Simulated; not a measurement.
```cif
data_structure
_symmetry_space_group_name_H-M 'P 1'
_symmetry_Int_Tables_number 1
_cell_length_a 3.1906
_cell_length_b 3.1906
_cell_length_c 5.2632
_cell_angle_alpha 90.000
_cell_angle_beta 90.000
_cell_angle_gamma 120.000
_cell_volume 46.40
loop_
_atom_site_label
_atom_site_type_symbol
_atom_site_fract_x
_atom_site_fract_y
_atom_site_fract_z
_atom_site_occupancy
Li1 Li 0.66667 0.33333 0.37147 1
Li2 Li 0.33333 0.66667 0.62853 1
Mn1 Mn 0.00000 0.00000 0.00000 1
O1 O 0.33333 0.66667 0.24856 1
O2 O 0.66667 0.33333 0.75144 1
```

Space group P-3m1; Hubbard U of 3.9 eV on Mn d only; spin-polarised.

These are results of DFT r2SCAN+U, scalar-relativistic, plane waves, PAW, not measurements.

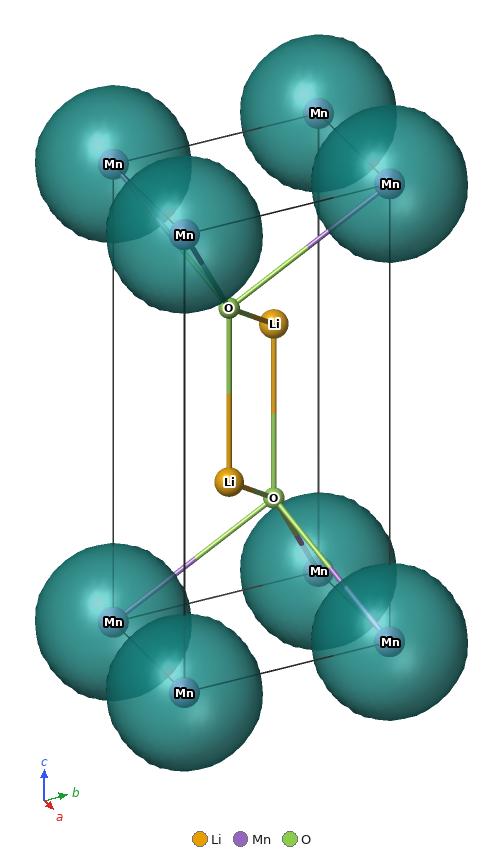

Li$_{2}$MnO$_{2}$. Isosurface of the spin density at +0.3 e/Å³ (teal), seen slightly off an axis. Sticks mark near contacts.

Core electrons are frozen (PAW), and the valence fields are smoothed inside the atomic spheres.

### Which atoms carry the moments, and with what signs?

The largest spin moments sit on Mn: +4.3 μB in one cell of 5 atoms, with smaller moments on other sites: O (up to +0.08 μB): parallel main moments, as the calculation's own cell holds one site of this kind. The cell of the calculation (5 atoms) carries 5.0 μB of net spin moment.

Timing: the r2SCAN+U cell relaxation behind this (5 atoms in its input) took 1.9 min on one thread of Arm Neoverse V1, with a peak memory of 0.63 GiB. The command was `dft run input.yaml --threads 1 --pin off --max-ram 2560MiB --backend cpu --events-out ev --progress --plain --runs-dir out`. The host was shared, so the time is rough. The program was a development build.
